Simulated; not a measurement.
**AgI (F-43m): cell relaxations under several functionals in Python**

The task is cell relaxations under several functionals, for AgI (F-43m).

The COD entry's cell or inner coordinates are ideal or old and differ from later refinements, so a difference from it is no clean test against experiment.

Computed with an electronic-structure code through its Python package. The levels of theory stand in the script.

### Step 1. The structure

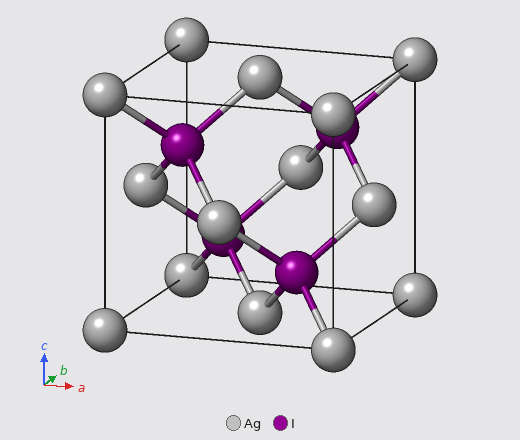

The starting structure, viewed slightly off an axis; silver light grey, iodine purple. The cell is the conventional one. Atoms on cell faces are repeated.

The script holds or builds the structure itself.

### Step 2. The code

Input file lattice_agi.py:

```python
"""How the lattice of AgI depends on the functional."""

import warnings

import dft as az
import numpy as np

def edges_and_angles(cell):
    cell = np.asarray(cell)
    a, b, c = np.linalg.norm(cell, axis=1)
    cosines = cell[1] @ cell[2] / (b * c), cell[0] @ cell[2] / (a * c), cell[0] @ cell[1] / (a * b)
    return (a, b, c, *np.degrees(np.arccos(cosines)))

warnings.simplefilter("ignore", az.DeckWarning)

cell = (
    az.Lattice.of((0.0, 3.2365, 3.2365), (3.2365, 0.0, 3.2365), (3.2365, 3.2365, 0.0))
    .atom("Ag", (0.0, 0.0, 0.0))
    .atom("I", (0.25, 0.25, 0.25))
)

base = (
    cell.calculation()
    .basis(35 * az.Ry)
    .kpoints(5, 5, 5)  # the mesh must be finer for metals
    .occupations("fixed")
    .scf(tolerance=1e-07)
    .relax(cell=True, force_tolerance=0.05)
)

levels = [("r2scan", "d4"), ("pbe", "d3bj"), ("pbesol", "none"), ("r2scan", "rvv10")]
print("level            a       b       c    alpha   beta  gamma  V/atom  steps")
for name, dispersion in levels:
    seen = []
    run = base.functional(name, dispersion=dispersion).session().plan()
    outcome = run.execute(on_event=lambda e: seen.append(e) if e["event"] == "relax_step" else None)
    cell = outcome.lattice.cell_ang
    label = name if dispersion == "none" else f"{name}+{dispersion}"
    print("{:13s} {:7.4f} {:7.4f} {:7.4f} {:6.2f} {:6.2f} {:6.2f}".format(label, *edges_and_angles(cell)), f"{abs(np.linalg.det(cell)) / len(outcome.lattice.sites):7.3f} {len(seen):5d}")
```

### Step 3. What the engine is handed

The engine receives this input (first run):

```yaml
crystal:
  lattice:
    - [0.0, 3.2365, 3.2365]
    - [3.2365, 0.0, 3.2365]
    - [3.2365, 3.2365, 0.0]
  atoms:
    - { symbol: Ag, position: [0.0, 0.0, 0.0] }
    - { symbol: I, position: [0.25, 0.25, 0.25] }
basis:
  ecutwfc: 476.19925930478996
kpoints:
  mp_grid:
    grid: [5, 5, 5]
hamiltonian:
  xc: r2scan
  dispersion: d4
scf:
  convergence:
    dr2_threshold: 1.0e-07
  occupations:
    method: fixed
relax:
  f_tol: 0.05
  cell: {}
```

### Step 4. Running it

On the command line:

```
$ python lattice_agi.py
```

The program printed:

```text
level            a       b       c    alpha   beta  gamma  V/atom  steps
r2scan+d4      4.6243  4.6243  4.6243  60.00  60.00  60.00  34.962     4
pbe+d3bj       4.5978  4.5978  4.5978  60.00  60.00  60.00  34.365     4
pbesol         4.5630  4.5630  4.5630  60.00  60.00  60.00  33.590     4
r2scan+rvv10   4.6087  4.6087  4.6087  60.00  60.00  60.00  34.610     4
```

Wall time 54 s (1 thread of Intel Xeon Platinum 8488C (Sapphire Rapids), shared host); peak memory 0.74 GiB.

Lines on the test bed's own set-up are left out of the output.

### Step 5. The runs side by side

One row for each of the 4 runs:

```csv
run,functional,dispersion,energy (eV/atom),final volume (Å³/atom),gap on the mesh (eV),SCF cycles in all,CPU time (s)
1,r2scan,d4,-7566.4139,34.96,1.82,22,13
2,pbe,d3bj,-7552.3139,34.36,1.34,18,7
3,pbesol,none,-7477.4584,33.59,1.20,16,5.9
4,r2scan,rvv10,-7564.3120,34.61,1.74,19,27
```

Totals under unlike functionals or potentials can't be compared directly.

### Step 6. How the relaxation of run 1 went

Relaxation path:

```csv
step,E - E(step 1) (eV/cell),largest force component (eV/Å),pressure (GPa),volume (Å³)
1,0.0000,0.0000,1.03,67.80
2,-0.0055,0.0000,-0.18,70.31
3,-0.0058,0.0000,-0.01,69.92
4,-0.0066,0.0000,0.00,69.92
```

Step 1 is the start. Step 4 repeats the geometry before it on a plane-wave basis chosen anew for that cell, so its energy need not be comparable with the rows above. The cutoff lies under the recommended one, as the log warns, so the cell and pressures carry a basis error.

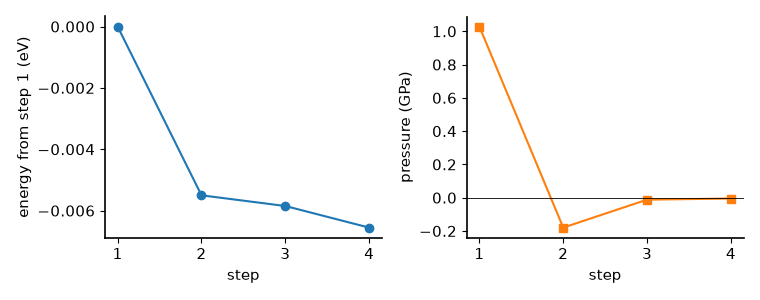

Energy and pressure along the relaxation.

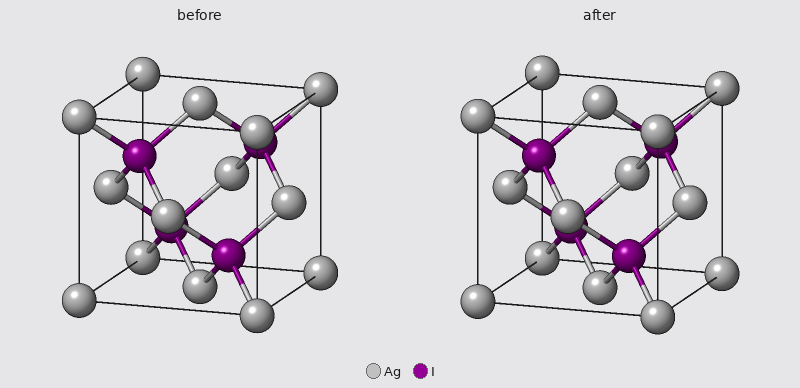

The structure before (left) and after (right) the relaxation, drawn at the same scale. The change is too small to see at this scale.

Lengths and angles in the start's conventional setting:

|  | before | after | change |
| --- | --- | --- | --- |
| a (Å) | 6.473 | 6.540 | +1.0 % |
| b (Å) | 6.473 | 6.540 | +1.0 % |
| c (Å) | 6.473 | 6.540 | +1.0 % |
| volume (Å³/atom) | 33.90 | 34.96 | +3.1 % |
| shortest distance (Å) | 2.803 | 2.832 | +1.0 % |
| space group (0.01 Å) | F-43m | F-43m | same |

Forces and stress were held to the start's 24 operations: a distortion of lower symmetry was not tested.

### Step 7. How the relaxation of run 4 went

The steps of the relaxation:

| step | E - E(step 1) (eV/cell) | largest force component (eV/Å) | pressure (GPa) | volume (Å³) |
| --- | --- | --- | --- | --- |
| 1 | 0.0000 | 0.0000 | 0.70 | 67.80 |
| 2 | -0.0023 | 0.0000 | -0.14 | 69.51 |
| 3 | -0.0026 | 0.0000 | -0.01 | 69.22 |
| 4 | -0.0030 | 0.0000 | 0.00 | 69.22 |

Step 1 is the start. Step 4 repeats the geometry before it on a plane-wave basis chosen anew for that cell, so its energy need not be comparable with the rows above. The cutoff lies under the recommended one, as the log warns, so the cell and pressures carry a basis error.

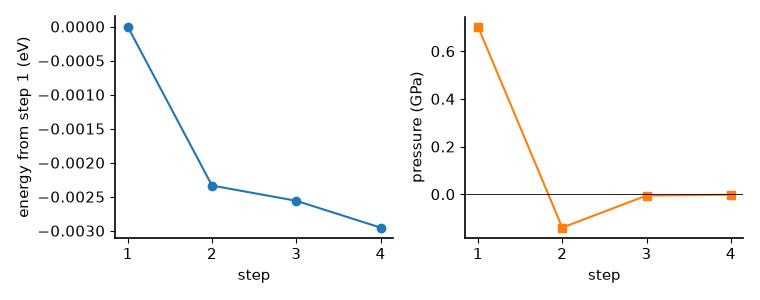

Energy and pressure along the relaxation.

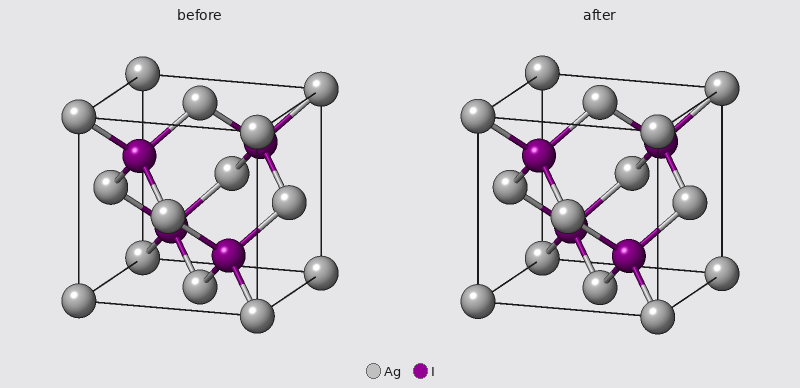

The structure before (left) and after (right) the relaxation, drawn at the same scale. The change is too small to see at this scale.

Lengths and angles in the start's conventional setting:

|  | before | after | change |
| --- | --- | --- | --- |
| a (Å) | 6.473 | 6.518 | +0.7 % |
| b (Å) | 6.473 | 6.518 | +0.7 % |
| c (Å) | 6.473 | 6.518 | +0.7 % |
| volume (Å³/atom) | 33.90 | 34.61 | +2.1 % |
| shortest distance (Å) | 2.803 | 2.822 | +0.7 % |
| space group (0.01 Å) | F-43m | F-43m | same |

Forces and stress were held to the start's 24 operations: a distortion of lower symmetry was not tested.

### Step 8. What came out

```
                                quantity                 value
                           runs compared                     4
AgI (run 1): relaxed volume, space group  34.96 Å³/atom, F-43m
AgI (run 2): relaxed volume, space group  34.36 Å³/atom, F-43m
AgI (run 3): relaxed volume, space group  33.59 Å³/atom, F-43m
AgI (run 4): relaxed volume, space group  34.61 Å³/atom, F-43m
```

What this shows: Runs 1, 4: each has a cutoff under the recommended one, so what rests on them isn't a property of the system. From smallest to largest: PBEsol (33.59 Å³ an atom, -0.9 % against the start), PBE+D3BJ (34.36 Å³ an atom, +1.4 % against the start), r2SCAN+RVV10 (34.61 Å³ an atom, +2.1 % against the start) and r2SCAN+D4 (34.96 Å³ an atom, +3.1 % against the start). The spread is 4.1 % in volume. Caveats:
- The cutoff lies under the one recommended for these potentials in some of the runs.
- Forces vanish by symmetry, so the ions can't move, and the end may be a saddle.
- The program warned that this SCF threshold is loose for forces or stresses.
- Edges and angles that the script prints are those of the cell as typed, here a primitive one.
- Of the deposited cell: the entry's cell lengths or inner coordinates differ somewhat from later room-temperature determinations.
